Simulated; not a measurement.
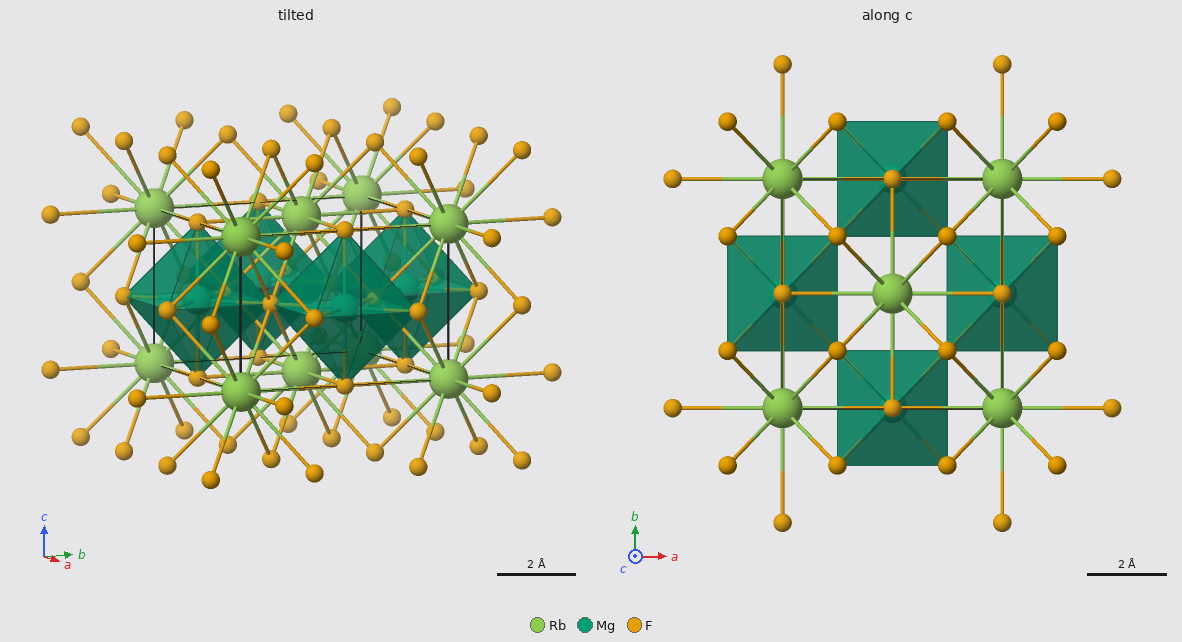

The image is a polyhedral drawing of a crystal, viewed slightly off an axis and along the c axis. One conventional unit cell is outlined, and atoms on its boundary appear in each equivalent place. Some atoms of the next cells are drawn as well.

RbMgF3, space group Cmmm (No. 65), a = 5.619 Å, b = 5.862 Å, c = 4.059 Å, α = 90.00°, β = 90.00°, γ = 90.00°. It derives from a structure listed in the Materials Project. The cell was then strained or its atoms displaced on purpose. It was the input of a calculation with the program.

This one geometry was computed with an electronic-structure code (DFT, plane waves, PAW) at three levels of theory: PBE, r2SCAN and HSE06. It was relaxed with r2SCAN and then strained.

Which level gives the highest pressure at this volume, and what does that say about its equilibrium volume?

Answer. Highest: PBE (3.9 GPa), which points to the largest equilibrium volume. Lowest, with the smallest volume: r2SCAN (0.1 GPa). Levels within 0.5 GPa of each other can't be told apart.

How does the band gap change with the level of theory?

Answer. PBE: a gap of 7.32 eV, indirect; r2SCAN: a gap of 8.29 eV, indirect; HSE06: a gap of 9.58 eV, indirect.

Collect the results in a table.

Answer.
| level | cutoff (eV) | k-mesh of the run's cell | gap (eV) | pressure (GPa) |
| --- | --- | --- | --- | --- |
| PBE | 420 | 6×6×6 | 7.32 | 3.9 |
| r2SCAN | 500 | 6×6×6 | 8.29 | 0.1 |
| HSE06 | 420 | 4×4×4 | 9.58 | 1.3 |

Gaps are taken on the k-mesh, the band path or extra points of each run.

Wall times with 5 atoms in the input: PBE single point, 1.6 s; r2SCAN single point, 3.3 s; HSE06 single point, 22 s. They ran on 4 threads of Arm Neoverse V2. Launch command: `dft run input.yaml --threads 4 --pin off --max-ram 4608MiB --backend cpu --events-out ev --progress --plain --runs-dir out`. This isn't a like-for-like benchmark. The hosts were shared, and the program was a development build.
